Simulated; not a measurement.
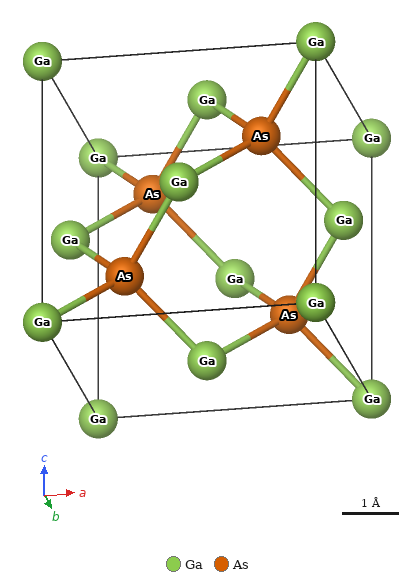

Lattice vibrations of crystalline GaAs relaxed at 50 GPa, space group F-43m (No. 216), at the zone centre. Style: ball-and-stick. Shown: the conventional cell (4 times the calculation's cell), from a free direction. Lengths and directions refer to the drawn axes.

Method: DFT PBEsol, scalar-relativistic, plane waves, PAW. Set-up: plane-wave cutoff 420 eV; k-point mesh 12 × 12 × 12; occupations fixed; target pressure 50 GPa; no spin polarisation.

Frequencies are those without the non-analytic (LO–TO) term.

List the optical modes.

Answer. The calculation's cell holds 2 atoms, so there are 3 optical modes, in 1 level. The optical modes span T₂. No level is unstable.

```
level  symmetry  frequency (cm⁻¹)                    activity
    1        T₂               390  infrared- and Raman-active
```

The modes drawn as arrows (one member of each degenerate set):

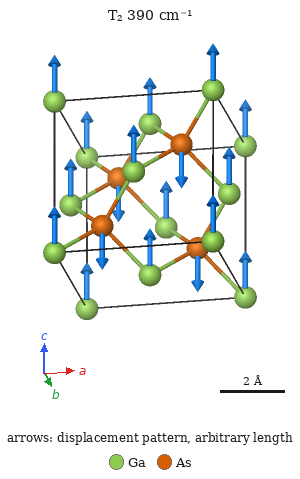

Timing: the PBEsol phonon run behind this took 1.8 min of wall time on one thread of Intel Xeon Platinum 8488C (Sapphire Rapids), with a peak memory of 1.2 GiB. The host was shared, so the time is rough. The program was a development build.
